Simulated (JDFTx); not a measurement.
# Run report: TiAl, geometry relaxation (part 1 of 3)

System: TiAl (P4/mmm, 2 atoms in the cell).
Method: Kohn-Sham DFT of a periodic cell, PBE, PseudoDojo-SR-PBE-0.5-standard, no spin polarisation (JDFTx 1.7.0 (patched build)).

The structure derives from an entry of the Crystallography Open Database.

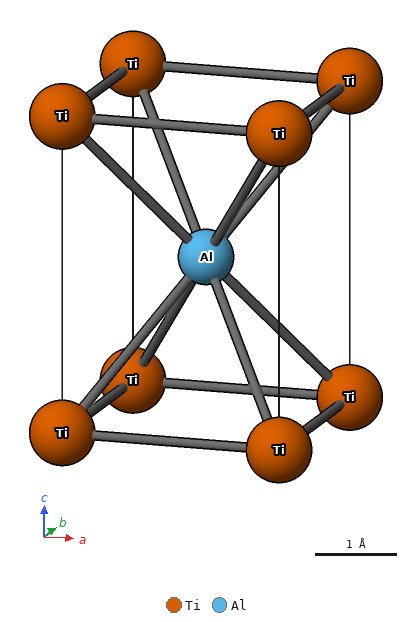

**Figure 1.** The structure as given in the input (ball-and-stick view of the cell of the calculation, seen slightly off an axis). An atom can appear more than once, as a periodic image.

**The input**
```
lattice \
    5.3617199334     0.0000000000     0.0000000000 \
    0.0000000000     5.3617199334     0.0000000000 \
    0.0000000000     0.0000000000     7.6705873125
coords-type Cartesian
ion Ti     0.0000000000     0.0000000000     0.0000000000 1
ion Al     2.6808599667     2.6808599667     3.8352936562 1

ion-species pseudo/Ti.upf
ion-species pseudo/Al.upf
elec-cutoff 42 336
elec-ex-corr gga-PBE
kpoint-folding 4 4 4
elec-smearing Fermi 0.0018374661
elec-n-bands 13
electronic-SCF nIterations 100 energyDiffThreshold 1e-09
electronic-minimize nIterations 30 energyDiffThreshold 1e-7
forces-output-coords Cartesian
lattice-minimize nIterations 40 energyDiffThreshold 1e-6

dump-name run.$VAR
dump End Ecomponents EigStats BandEigs Kpoints Forces Stress
```

Run as:
```bash
jdftx -c 1 -i TiAl.in -o TiAl.out
```

**The program's output**
```
*************** JDFTx 1.7.0 (patched build) ***************

Input parsed successfully to the following command list (including defaults):
[... the input with its defaults ...]

---------- Setting up symmetries ----------

Found 16 point-group symmetries of the bravais lattice
Found 16 space-group symmetries with basis
Applied RMS atom displacement 2.49999e-11 bohrs to make symmetries exact.

---------- Initializing the Grid ----------
R =
[      5.36172            0            0  ]
[            0      5.36172            0  ]
[            0            0      7.67059  ]
unit cell volume = 220.514
G =
[    1.17186          0          0  ]
[          0    1.17186          0  ]
[          0          0   0.819127  ]
Minimum fftbox size, Smin = [  48  48  64  ]
Chosen fftbox size, S = [  48  48  64  ]

---------- Initializing tighter grid for wavefunction operations ----------
R =
[      5.36172            0            0  ]
[            0      5.36172            0  ]
[            0            0      7.67059  ]
unit cell volume = 220.514
G =
[    1.17186          0          0  ]
[          0    1.17186          0  ]
[          0          0   0.819127  ]
Minimum fftbox size, Smin = [  32  32  48  ]
Chosen fftbox size, S = [  32  32  48  ]

---------- Exchange Correlation functional ----------
Initalized PBE GGA exchange.
Initalized PBE GGA correlation.

---------- Setting up pseudopotentials ----------
Width of ionic core gaussian charges (only for fluid interactions / plotting) set to 0

Reading pseudopotential file 'pseudo/Ti.upf':
  'Ti' pseudopotential, 'PBE' functional
  Generated using ONCVPSP code by D. R. Hamann
  12 valence electrons, 4 orbitals, 6 projectors, 1001 radial grid points, with lMax = 2
    3S    l: 0   occupation:  2.0   eigenvalue: -2.301740
    3P    l: 1   occupation:  6.0   eigenvalue: -1.428110
    3D    l: 2   occupation:  2.0   eigenvalue: -0.156511
    4S    l: 0   occupation:  2.0   eigenvalue: -0.164159
  Core radius for overlap checks: 1.61 bohrs.

Reading pseudopotential file 'pseudo/Al.upf':
  'Al' pseudopotential, 'PBE' functional
  Generated using ONCVPSP code by D. R. Hamann
  3 valence electrons, 2 orbitals, 6 projectors, 1001 radial grid points, with lMax = 2
    3S    l: 0   occupation:  2.0   eigenvalue: -0.284914
    3P    l: 1   occupation:  1.0   eigenvalue: -0.099668
  Core radius for overlap checks: 1.74 bohrs.

Initialized 2 species with 2 total atoms.

Folded 1 k-points by 4x4x4 to 64 k-points.

---------- Setting up k-points, bands, fillings ----------
Reduced to 18 k-points under symmetry.
Computing the number of bands and number of electrons
Calculating initial fillings.
nElectrons:  15.000000   nBands: 13   nStates: 18

----- Setting up reduced wavefunction bases (one per k-point) -----
average nbasis = 2866.578 , ideal nbasis = 2866.849

---------- Setting up ewald sum ----------
Optimum gaussian width for ewald sums = 2.147257 bohr.
Real space sum over 1089 unit cells with max indices [  5  5  4  ]
Reciprocal space sum over 1815 terms with max indices [  5  5  7  ]

---------- Allocating electronic variables ----------
Initializing wave functions:  linear combination of atomic orbitals
Ti pseudo-atom occupations:   s ( 2 2 )  p ( 6 )  d ( 2 )
Al pseudo-atom occupations:   s ( 2 )  p ( 1 )
	FillingsUpdate:  mu: +0.445789138  nElectrons: 15.000000
LCAOMinimize: Iter:   0  F: -60.3745727527994305  |grad|_K:  1.889e-03  alpha:  1.000e+00
	FillingsUpdate:  mu: +0.429204199  nElectrons: 15.000000
LCAOMinimize: Iter:   1  F: -60.3764892052982063  |grad|_K:  2.850e-04  alpha:  2.777e-01  linmin:  4.351e-02  cgtest: -2.884e-01
	FillingsUpdate:  mu: +0.429925438  nElectrons: 15.000000
[... 6 lines of inner loops ...]
LCAOMinimize: Iter:   4  F: -60.3765837677879347  |grad|_K:  1.292e-06  alpha:  9.234e-01  linmin: -7.633e-03  cgtest:  2.026e-02
	FillingsUpdate:  mu: +0.430849088  nElectrons: 15.000000
LCAOMinimize: Iter:   5  F: -60.3765837703444035  |grad|_K:  2.316e-07  alpha:  7.537e-01  linmin: -1.922e-04  cgtest: -1.598e-02
LCAOMinimize: Converged (|Delta F|<1.000000e-06 for 2 iters).

--------- Lattice Minimization ---------

-------- Electronic minimization -----------
Will mix electronic density at each iteration.
	FillingsUpdate:  mu: +0.430849088  nElectrons: 15.000000
	FillingsUpdate:  mu: +0.411635127  nElectrons: 15.000000
SCF: Cycle:  0   F: -60.423516926909741   dF: -4.693e-02   |Residual|: 8.226e-02   |deigs|: 2.250e-02
	FillingsUpdate:  mu: +0.396435884  nElectrons: 15.000000
SCF: Cycle:  1   F: -60.430125114728249   dF: -6.608e-03   |Residual|: 2.387e-02   |deigs|: 2.347e-02
	FillingsUpdate:  mu: +0.398164361  nElectrons: 15.000000
SCF: Cycle:  2   F: -60.431287738582498   dF: -1.163e-03   |Residual|: 1.474e-02   |deigs|: 3.212e-03
	FillingsUpdate:  mu: +0.396605613  nElectrons: 15.000000
SCF: Cycle:  3   F: -60.431402809132528   dF: -1.151e-04   |Residual|: 4.162e-03   |deigs|: 2.972e-03
	FillingsUpdate:  mu: +0.397216572  nElectrons: 15.000000
SCF: Cycle:  4   F: -60.431414519486914   dF: -1.171e-05   |Residual|: 1.545e-03   |deigs|: 1.436e-03
	FillingsUpdate:  mu: +0.396957965  nElectrons: 15.000000
SCF: Cycle:  5   F: -60.431420670309677   dF: -6.151e-06   |Residual|: 2.876e-04   |deigs|: 7.209e-04
	FillingsUpdate:  mu: +0.396924389  nElectrons: 15.000000
SCF: Cycle:  6   F: -60.431421324082535   dF: -6.538e-07   |Residual|: 1.320e-04   |deigs|: 2.707e-04
	FillingsUpdate:  mu: +0.396938296  nElectrons: 15.000000
SCF: Cycle:  7   F: -60.431421558884232   dF: -2.348e-07   |Residual|: 3.941e-05   |deigs|: 2.039e-04
	FillingsUpdate:  mu: +0.396939956  nElectrons: 15.000000
SCF: Cycle:  8   F: -60.431421648641923   dF: -8.976e-08   |Residual|: 3.174e-05   |deigs|: 1.996e-04
	FillingsUpdate:  mu: +0.396935109  nElectrons: 15.000000
SCF: Cycle:  9   F: -60.431421682053461   dF: -3.341e-08   |Residual|: 1.336e-05   |deigs|: 5.438e-04
	FillingsUpdate:  mu: +0.396935821  nElectrons: 15.000000
SCF: Cycle: 10   F: -60.431421692331540   dF: -1.028e-08   |Residual|: 1.014e-05   |deigs|: 2.240e-04
	FillingsUpdate:  mu: +0.396936612  nElectrons: 15.000000
SCF: Cycle: 11   F: -60.431421695768655   dF: -3.437e-09   |Residual|: 6.338e-06   |deigs|: 7.434e-05
	FillingsUpdate:  mu: +0.396937413  nElectrons: 15.000000
SCF: Cycle: 12   F: -60.431421697079685   dF: -1.311e-09   |Residual|: 3.233e-06   |deigs|: 1.443e-04
	FillingsUpdate:  mu: +0.396937622  nElectrons: 15.000000
SCF: Cycle: 13   F: -60.431421697468522   dF: -3.888e-10   |Residual|: 2.302e-06   |deigs|: 8.487e-05
	FillingsUpdate:  mu: +0.396937042  nElectrons: 15.000000
SCF: Cycle: 14   F: -60.431421697592775   dF: -1.243e-10   |Residual|: 6.582e-06   |deigs|: 5.298e-05
SCF: Converged (|Delta E|<1.000000e-09 for 2 iters).

Setting wave functions to eigenvectors of Hamiltonian
# Lattice vectors:
R =
[      5.36172            0            0  ]
[            0      5.36172            0  ]
[            0            0      7.67059  ]
unit cell volume = 220.514

# Strain tensor in Cartesian coordinates:
[            0            0            0  ]
[            0            0            0  ]
[            0            0            0  ]

# Stress tensor in Cartesian coordinates [Eh/a0^3]:
[  3.65823e-07            0            0  ]
[            0  3.65823e-07            0  ]
[            0            0  8.36468e-05  ]

# Ionic positions in cartesian coordinates:
ion Ti  -0.000000000000000  -0.000000000000000  -0.000000000025000 1
ion Al   2.680859966699999   2.680859966699999   3.835293656225000 1

# Forces in Cartesian coordinates:
force Ti   0.000000000000000   0.000000000000000   0.000000000000000 1
force Al   0.000000000000000   0.000000000000000   0.000000000000000 1

# Energy components:
   Eewald =      -39.8208456200222329
       EH =       16.7956250486823393
     Eloc =      -54.2143913569839526
      Enl =        0.9175756095329828
      Exc =       -9.8419082209883157
 Exc_core =        1.2687402189313062
       KE =       24.4642870924263782
-------------------------------------
     Etot =      -60.4309172284215066
       TS =        0.0005044691712714
-------------------------------------
        F =      -60.4314216975927749

LatticeMinimize: Iter:   0  F: -60.431421697592775  |grad|_K:  3.053e-03

#--- Lowdin population analysis ---
# oxidation-state Ti +0.551
# oxidation-state Al -0.473

-------- Electronic minimization -----------
Will mix electronic density at each iteration.
	FillingsUpdate:  mu: +0.396937042  nElectrons: 15.000000
	FillingsUpdate:  mu: +0.397218092  nElectrons: 15.000000
SCF: Cycle:  0   F: -60.431430606635850   dF: -1.267e-06   |Residual|: 2.302e-04   |deigs|: 2.695e-05
	FillingsUpdate:  mu: +0.397164194  nElectrons: 15.000000
SCF: Cycle:  1   F: -60.431430810883619   dF: -2.042e-07   |Residual|: 7.546e-05   |deigs|: 8.677e-05
	FillingsUpdate:  mu: +0.397174288  nElectrons: 15.000000
SCF: Cycle:  2   F: -60.431430819986453   dF: -9.103e-09   |Residual|: 2.840e-05   |deigs|: 2.431e-05
	FillingsUpdate:  mu: +0.397177000  nElectrons: 15.000000
SCF: Cycle:  3   F: -60.431430821766526   dF: -1.780e-09   |Residual|: 8.866e-06   |deigs|: 2.078e-05
	FillingsUpdate:  mu: +0.397176044  nElectrons: 15.000000
SCF: Cycle:  4   F: -60.431430822140960   dF: -3.744e-10   |Residual|: 3.404e-06   |deigs|: 1.667e-04
	FillingsUpdate:  mu: +0.397176237  nElectrons: 15.000000
SCF: Cycle:  5   F: -60.431430822250455   dF: -1.095e-10   |Residual|: 1.386e-06   |deigs|: 1.664e-04
SCF: Converged (|Delta E|<1.000000e-09 for 2 iters).

Setting wave functions to eigenvectors of Hamiltonian
LatticeMinimize: 	Wolfe criterion not satisfied: alpha: 1  (E-E0)/|gdotd0|: -0.978856  gdotd/gdotd0: 0.959396 (taking cubic step)

-------- Electronic minimization -----------
Will mix electronic density at each iteration.
	FillingsUpdate:  mu: +0.397176237  nElectrons: 15.000000
	FillingsUpdate:  mu: +0.397733842  nElectrons: 15.000000
SCF: Cycle:  0   F: -60.431447221087645   dF: -5.149e-06   |Residual|: 4.536e-04   |deigs|: 1.421e-04
	FillingsUpdate:  mu: +0.397627549  nElectrons: 15.000000
SCF: Cycle:  1   F: -60.431447975517884   dF: -7.544e-07   |Residual|: 1.680e-04   |deigs|: 1.809e-04
	FillingsUpdate:  mu: +0.397650676  nElectrons: 15.000000
SCF: Cycle:  2   F: -60.431448017090432   dF: -4.157e-08   |Residual|: 5.875e-05   |deigs|: 5.723e-05
	FillingsUpdate:  mu: +0.397657207  nElectrons: 15.000000
SCF: Cycle:  3   F: -60.431448022582629   dF: -5.492e-09   |Residual|: 2.131e-05   |deigs|: 3.617e-05
	FillingsUpdate:  mu: +0.397655235  nElectrons: 15.000000
SCF: Cycle:  4   F: -60.431448023841781   dF: -1.259e-09   |Residual|: 9.916e-06   |deigs|: 4.272e-05
	FillingsUpdate:  mu: +0.397655261  nElectrons: 15.000000
SCF: Cycle:  5   F: -60.431448024201380   dF: -3.596e-10   |Residual|: 4.301e-06   |deigs|: 3.680e-05
	FillingsUpdate:  mu: +0.397654850  nElectrons: 15.000000
SCF: Cycle:  6   F: -60.431448024334863   dF: -1.335e-10   |Residual|: 9.925e-07   |deigs|: 1.411e-04
SCF: Converged (|Delta E|<1.000000e-09 for 2 iters).

Setting wave functions to eigenvectors of Hamiltonian
# Lattice vectors:
R =
[      5.36168            0            0  ]
[            0      5.36168            0  ]
[            0            0      7.65896  ]
unit cell volume = 220.177

# Strain tensor in Cartesian coordinates:
[ -6.63037e-06            0            0  ]
[            0 -6.63037e-06            0  ]
[            0            0  -0.00151555  ]

# Stress tensor in Cartesian coordinates [Eh/a0^3]:
[ -3.74172e-06            0            0  ]
[            0 -3.74172e-06            0  ]
[            0            0  7.41566e-05  ]

# Ionic positions in cartesian coordinates:
ion Ti  -0.000000000000000  -0.000000000000000  -0.000000000024962 1
ion Al   2.680842191619601   2.680842191619601   3.829481080754448 1

# Forces in Cartesian coordinates:
force Ti   0.000000000000000   0.000000000000000   0.000000000000000 1
force Al   0.000000000000000  -0.000000000000000   0.000000000000000 1

# Energy components:
   Eewald =      -39.8490092506152678
       EH =       16.7787213156225832
     Eloc =      -54.1708693549898115
      Enl =        0.9179979407477508
      Exc =       -9.8428575226587736
 Exc_core =        1.2687402224843811
       KE =       24.4663317847105795
-------------------------------------
     Etot =      -60.4309448646985601
       TS =        0.0005031596363013
-------------------------------------
        F =      -60.4314480243348626

LatticeMinimize: Iter:   1  F: -60.431448024334863  |grad|_K:  2.709e-03  alpha:  3.000e+00  linmin: -9.970e-01

#--- Lowdin population analysis ---
# oxidation-state Ti +0.551
# oxidation-state Al -0.473
```
